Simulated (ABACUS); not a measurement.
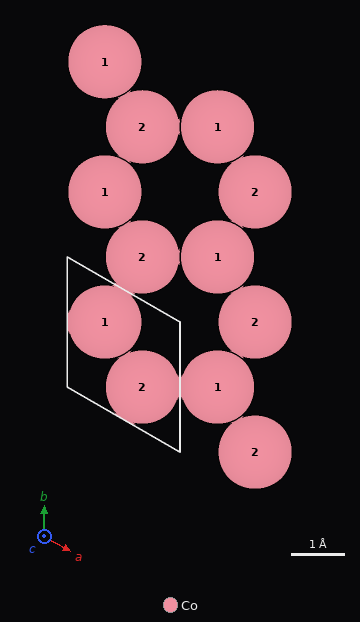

**Figure 1.** The input geometry (spheres-only view of the cell of the calculation, repeated 2 × 3 × 1, along the c axis; atoms are numbered from 1 in the order of the input).

# Single-point calculation at one volume of an equation of state of Co (part 1 of 2)

The run: single-point calculation at one volume of an equation of state of Co (P-3m1, 2 atoms in the cell). Method and program: Kohn-Sham DFT of a periodic cell, PBE, PseudoDojo NC SR 0.4.1 PBE standard, spin-polarised (ABACUS 3.10.1).

The structure derives from a Materials Project entry. It belongs to a series of runs on one base structure; here: volume scaled by 1.0.

**Input**
```
INPUT_PARAMETERS
suffix              Co
calculation         scf
basis_type          pw
pseudo_dir          ./
symmetry            1
dft_functional      pbe
ecutwfc             97
pseudo_rcut         10
nspin               2
nbands              23
ks_solver           dav
smearing_method     fd
smearing_sigma      0.00367493
scf_thr             1e-08
scf_nmax            100
mixing_type         broyden
mixing_beta         0.4
cal_force           1
cal_stress          1
kpar                4
```

**File STRU**
```
ATOMIC_SPECIES
Co 58.9332 Co.upf

LATTICE_CONSTANT
1.8897261246

LATTICE_VECTORS
2.4873648738 0.0000000000 0.0000000000
-1.2436824369 2.1541211692 0.0000000000
0.0000000000 0.0000000000 4.0632895034

ATOMIC_POSITIONS
Direct

Co
0.0
2
0.3333333333 0.6666666667 0.7401390000 1 1 1 mag 2
0.6666666667 0.3333333333 0.2598610000 1 1 1 mag 2
```

**File KPT**
```
K_POINTS
0
Gamma
12 12 7 0 0 0
```

Launched with:
```bash
OMP_NUM_THREADS=1 mpirun -np 4 abacus > log
```

**Output**
```
ABACUS v3.10.1

               Atomic-orbital Based Ab-initio Computation at UStc

 ------------------------------------------------------------------------------------

 READING GENERAL INFORMATION
                           global_out_dir = OUT.Co/
                           global_in_card = INPUT
                               pseudo_dir = ./
                              orbital_dir =
                                    DSIZE = 4
                                    GSIZE = 1

 READING UNITCELL INFORMATION
                                    ntype = 1
                  lattice constant (Bohr) = 1.88973
              lattice constant (Angstrom) = 1

 READING ATOM TYPE 1
                               atom label = Co
                      L=0, number of zeta = 1
                      L=1, number of zeta = 1
                      L=2, number of zeta = 1
             number of atom for this type = 2
               magnetization of element 1 = 2

                        TOTAL ATOM NUMBER = 2
DIRECT COORDINATES
    atom                   x                   y                   z     mag                  vx                  vy                  vz
taud_Co1            0.3333333333        0.6666666667        0.7401390000  2.0000        0.0000000000        0.0000000000        0.0000000000
taud_Co2            0.6666666667        0.3333333333        0.2598610000  2.0000        0.0000000000        0.0000000000        0.0000000000

                          Volume (Bohr^3) = 146.921
                             Volume (A^3) = 21.7714

 Lattice vectors: (Cartesian coordinate: in unit of a_0)
             +2.48736                  +0                  +0
             -1.24368            +2.15412                  +0
                   +0                  +0            +4.06329
 Reciprocal vectors: (Cartesian coordinate: in unit of 2 pi/a_0)
            +0.402032           +0.232113                  -0
                   -0           +0.464226                  -0
                   +0                  -0           +0.246106
 The esolver type has been set to : ksdft_pw

                PAO radial cut off (Bohr) = 10

 Read in pseudopotential file is Co.upf
                     pseudopotential type = NC
          exchange-correlation functional = PBE
                 nonlocal core correction = 1
                        valence electrons = 17
                                     lmax = 2
                           number of zeta = 4
                     number of projectors = 6
                           L of projector = 0
                           L of projector = 0
                           L of projector = 1
                           L of projector = 1
                           L of projector = 2
                           L of projector = 2
     initial pseudo atomic orbital number = 20
 The readin total magnetization is 4

 SETUP THE ELECTRONS NUMBER
            electron number of element Co = 17
      total electron number of element Co = 34
            AUTOSET number of electrons:  = 34
                           occupied bands = 17
                                   NBANDS = 23
                                   NLOCAL = 18

%%%%%%%%%%%%%%%%%%%%%%%%%%%%%%%%%%%%%%%%%%%%%%%%%%%%%%%%%%%%%%%%%%%%%%%%%%%%%%%%%%%%%%%%%%%%%%%%%%%%%%%%%%
 Warning: the number of valence electrons in pseudopotential > 9 for Co: [Ar] 3d7 4s2
 Pseudopotentials with additional electrons can yield (more) accurate outcomes, but may be less efficient.
 If you're confident that your chosen pseudopotential is appropriate, you can safely ignore this warning.
%%%%%%%%%%%%%%%%%%%%%%%%%%%%%%%%%%%%%%%%%%%%%%%%%%%%%%%%%%%%%%%%%%%%%%%%%%%%%%%%%%%%%%%%%%%%%%%%%%%%%%%%%%

 SETUP THE PLANE WAVE BASIS
 energy cutoff for charge/potential (unit:Ry) = 388
            fft grid for charge/potential = [ 30, 30, 50 ]
                        fft grid division = [ 1, 1, 1 ]
        big fft grid for charge/potential = [ 30, 30, 50 ]
                                     nbxx = 45000
                                     nrxx = 45000

 SETUP PLANE WAVES FOR CHARGE/POTENTIAL
                    number of plane waves = 18883
                         number of sticks = 583

 PARALLEL PW FOR CHARGE/POTENTIAL
     PROC   COLUMNS(POT)             PW
        1            583          18883
 --------------- sum -------------------
        1            583          18883
                            number of |g| = 961
                                  max |g| = 35.011
                                  min |g| = 0

----------- Double Check Mixing Parameters Begin ------------
mixing_type: broyden
mixing_beta: 0.4
mixing_gg0: 1
mixing_gg0_min: 0.1
mixing_beta_mag: 1.6
mixing_gg0_mag: 0
mixing_ndim: 8
----------- Double Check Mixing Parameters End ------------

 LATTICE VECTORS: (CARTESIAN COORDINATE: IN UNIT OF A0)
             +2.48736                  +0                  +0
             -1.24368            +2.15412                  +0
                   +0                  +0            +4.06329
                       right hand lattice = 1
                                   NORM_A = 2.48736
                                   NORM_B = 2.48736
                                   NORM_C = 4.06329
                           ALPHA (DEGREE) = 90
                           BETA  (DEGREE) = 90
                           GAMMA (DEGREE) = 120

 The lattice vectors have been changed (STRU_SIMPLE.cif)

(for optimal symmetric configuration:)
                             BRAVAIS TYPE = 4
                     BRAVAIS LATTICE NAME = 04. Hexagonal cell
                                    ibrav = 4
                                    IBRAV = 4
                                  BRAVAIS = HEXAGONAL CELL
                       LATTICE CONSTANT A = 2.48736
                                C/A RATIO = 1.63357
Original cell was already a primitive cell.
                        ROTATION MATRICES = 24
              PURE POINT GROUP OPERATIONS = 12
                   SPACE GROUP OPERATIONS = 12
                                       C2 = 3
                                       C3 = 2
                                       C4 = 0
                                       C6 = 0
                                       S1 = 3
                                       S3 = 0
                                       S4 = 0
                                       S6 = 2
                              POINT GROUP = D_3d
                                       C2 = 3
                                       C3 = 2
                                       C4 = 0
                                       C6 = 0
                                       S1 = 3
                                       S3 = 0
                                       S4 = 0
                                       S6 = 2
               POINT GROUP IN SPACE GROUP = D_3d

 SETUP K-POINTS
                                    nspin = 2
                   Input type of k points = Monkhorst-Pack(Gamma)
                                   nkstot = 1008
                       right hand lattice = 1
(for reciprocal lattice: )
                             BRAVAIS TYPE = 4
                     BRAVAIS LATTICE NAME = 04. Hexagonal cell
                                    ibrav = 4
                       right hand lattice = 1
(for k-lattice: )
                             BRAVAIS TYPE = 4
                     BRAVAIS LATTICE NAME = 04. Hexagonal cell
                                    ibrav = 4
                       right hand lattice = 1
                        ROTATION MATRICES = 24
                               nkstot_ibz = 112
K-POINTS REDUCTION ACCORDING TO SYMMETRY
     IBZ    DIRECT_X    DIRECT_Y    DIRECT_Z  WEIGHT  ibz2bz
       1  0.00000000  0.00000000  0.00000000  0.0010       0
       2 -0.08333333  0.08333333  0.00000000  0.0060       1
       3 -0.16666667  0.16666667  0.00000000  0.0060       2
       4 -0.25000000  0.25000000  0.00000000  0.0060       3
       5 -0.33333333  0.33333333  0.00000000  0.0060       4
       6 -0.41666667  0.41666667  0.00000000  0.0060       5
       7  0.50000000  0.50000000  0.00000000  0.0030       6
       8 -0.08333333  0.16666667  0.00000000  0.0060      13
       9 -0.16666667  0.25000000  0.00000000  0.0119      14
      10 -0.25000000  0.33333333  0.00000000  0.0119      15
      11 -0.33333333  0.41666667  0.00000000  0.0119      16
      12  0.50000000  0.41666667  0.00000000  0.0119      17
      13 -0.16666667  0.33333333  0.00000000  0.0060      26
      14 -0.25000000  0.41666667  0.00000000  0.0119      27
      15  0.50000000  0.33333333  0.00000000  0.0119      28
      16  0.41666667  0.41666667  0.00000000  0.0060      29
      17  0.50000000  0.25000000  0.00000000  0.0060      39
      18  0.41666667  0.33333333  0.00000000  0.0119      40
      19  0.33333333  0.33333333  0.00000000  0.0020      52
      20  0.00000000  0.00000000  0.14285714  0.0020     144
      21 -0.08333333  0.08333333  0.14285714  0.0060     145
      22 -0.16666667  0.16666667  0.14285714  0.0060     146
      23 -0.25000000  0.25000000  0.14285714  0.0060     147
      24 -0.33333333  0.33333333  0.14285714  0.0060     148
      25 -0.41666667  0.41666667  0.14285714  0.0060     149
      26  0.50000000  0.50000000  0.14285714  0.0060     150
      27  0.41666667 -0.41666667  0.14285714  0.0060     151
      28  0.33333333 -0.33333333  0.14285714  0.0060     152
      29  0.25000000 -0.25000000  0.14285714  0.0060     153
      30  0.16666667 -0.16666667  0.14285714  0.0060     154
[... 82 further k points ...]

                               nkstot now = 112
[... K-POINTS DIRECT COORDINATES: 112 rows ...]

           k-point number in this process = 28
       minimum distributed K point number = 28
[... stars of the k points ...]
                             nks(nspin=2) = 56
                          nkstot(nspin=2) = 224

[... K-POINTS CARTESIAN COORDINATES: 56 rows ...]

[... K-POINTS DIRECT COORDINATES: 56 rows ...]

 SETUP PLANE WAVES FOR WAVE FUNCTIONS
     energy cutoff for wavefunc (unit:Ry) = 97
              fft grid for wave functions = [ 30, 30, 50 ]
                    number of plane waves = 3465
                         number of sticks = 199

 PARALLEL PW FOR WAVE FUNCTIONS
     PROC   COLUMNS(POT)             PW
        1            199           3465
 --------------- sum -------------------
        1            199           3465

 SETUP NONLOCAL PSEUDOPOTENTIALS IN PLANE WAVE BASIS
 Co non-local projectors:
 projector 1 L=0
 projector 2 L=0
 projector 3 L=1
 projector 4 L=1
 projector 5 L=2
 projector 6 L=2
      TOTAL NUMBER OF NONLOCAL PROJECTORS = 36

 Init Non-Local PseudoPotential table :
 Init Non-Local-Pseudopotential done.

                                     npwx = 2388

 Make real space PAO into reciprocal space.
       max mesh points in Pseudopotential = 1001
     dq(describe PAO in reciprocal space) = 0.01
                                    max q = 1186

 number of pseudo atomic orbitals for Co is 4
WARNING: norm of atomic wavefunction # 4 of atomic type Co is 0.999928, renormalized

 -------------------------------------------
 SELF-CONSISTENT
 -------------------------------------------
                                 init_chg = atomic

 PW ALGORITHM --------------- ION=   1  ELEC=   1--------------------------------
 Notice: Threshold on eigenvalues was too large.
 hsover_error=0.34 > DRHO=0.0359912
 Origin diag ethr = 0.01
 New diag ethr = 0.000105856
          total magnetism (Bohr mag/cell) = 3.30636
       absolute magnetism (Bohr mag/cell) = 3.38392
                        nelec for spin up = 18.6532
                      nelec for spin down = 15.3468

 Density error is 0.0369139987283
                          Error Threshold = 0.000105856373273
----------------------------------------------------------
     Energy           Rydberg                 eV
----------------------------------------------------------
 E_KohnSham     -612.1357608164      -8328.5342966685
 E_Harris       -613.9332166472      -8352.9899378705
 E_Fermi        1.4199772914         19.3197821935
----------------------------------------------------------

 PW ALGORITHM --------------- ION=   1  ELEC=   2--------------------------------
          total magnetism (Bohr mag/cell) = 3.24755446301
       absolute magnetism (Bohr mag/cell) = 3.63451858145
                        nelec for spin up = 18.6237772315
                      nelec for spin down = 15.3762227685

 Density error is 0.0086621123331
                          Error Threshold = 0.000108570584495
----------------------------------------------------------
     Energy           Rydberg                 eV
----------------------------------------------------------
 E_KohnSham     -612.1463072627      -8328.6777884320
 E_Harris       -611.7588408296      -8323.4060371574
 E_Fermi        1.4023679841         19.0801952764
----------------------------------------------------------

 PW ALGORITHM --------------- ION=   1  ELEC=   3--------------------------------
          total magnetism (Bohr mag/cell) = 3.29740010539
       absolute magnetism (Bohr mag/cell) = 3.65343873097
                        nelec for spin up = 18.6487000527
                      nelec for spin down = 15.3512999473

 Density error is 0.000330232181429
                          Error Threshold = 2.54768009797e-05
----------------------------------------------------------
     Energy           Rydberg                 eV
----------------------------------------------------------
 E_KohnSham     -612.1466031354      -8328.6818139865
 E_Harris       -612.0821370961      -8327.8047085241
 E_Fermi        1.4069054793         19.1419310665
----------------------------------------------------------
```
